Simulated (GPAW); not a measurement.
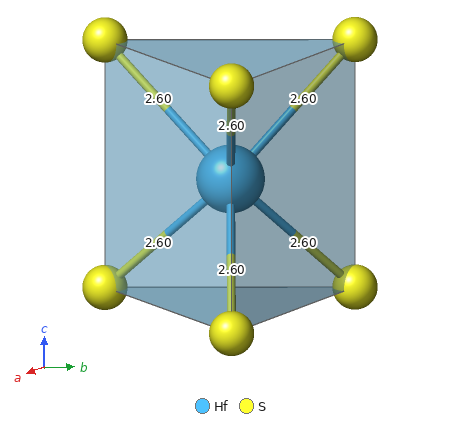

Coordination of Hf in HfS (P-6m2); bond lengths in Å. Continuous shape measures are computed against ideal polyhedra (0 is ideal; above about 3 the distortion is strong). Origin: a cell listed in the Materials Project, as set up for an electronic-structure calculation.

What geometry does the central atom have?

Answer. HfS6: an essentially ideal trigonal prism (coordination number 6, S = 0.00; next best octahedron, S = 16.8).

Does the central atom sit at the centroid of its ligands?

Answer. Yes, to within 0.01 Å; the site symmetry is -6m2.

Run time: the PBE single point behind this (2 atoms in its input) needed 15 s of wall time on one thread of Arm Neoverse V2. The host was shared with other jobs, which can slow a run.
